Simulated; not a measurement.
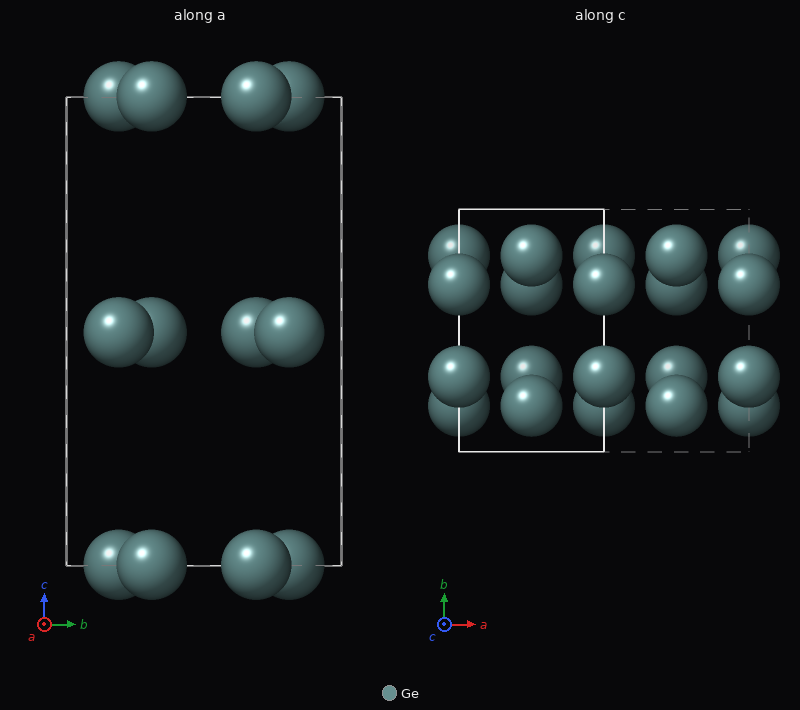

View along the a axis and along the c axis, drawn as a spheres-only model. The solid box is one drawn cell (a repeat of the simulation cell), and 2×1×1 cells are shown.

Ge, a = 3.32 Å, b = 5.55 Å, c = 9.44 Å, α = 90.00°, β = 90.00°, γ = 90.00°.

Method used: DFT PBEsol, scalar-relativistic, plane waves, PAW. It ran with a plane-wave cutoff of 420 eV, k-points about 0.16 Å⁻¹ apart, Gaussian smearing of 0.1 eV, no spin polarisation.

What is the electronic character?

No gap: in this calculation bands cross the Fermi level.

What pressure does the calculation give for this cell?

The computed pressure is 98.5 GPa (compressed: it would expand). The stress isn't hydrostatic: its largest component is 211.4 GPa in size.

The model was built from a structure listed in the Materials Project, with elements exchanged, so it need not be a known form of the compound. The cell was then strained or its atoms displaced on purpose. It went into a calculation with the program.

At this level of theory the cell isn't at rest (compressed, at 98 GPa and forces up to 9.7 eV/Å), so its distances can differ from those at equilibrium, the more so the softer the solid.

Cost: the PBEsol single point behind this (4 atoms in its input) took 54 s (wall time) on one thread (processor not recorded). The program was a development build.
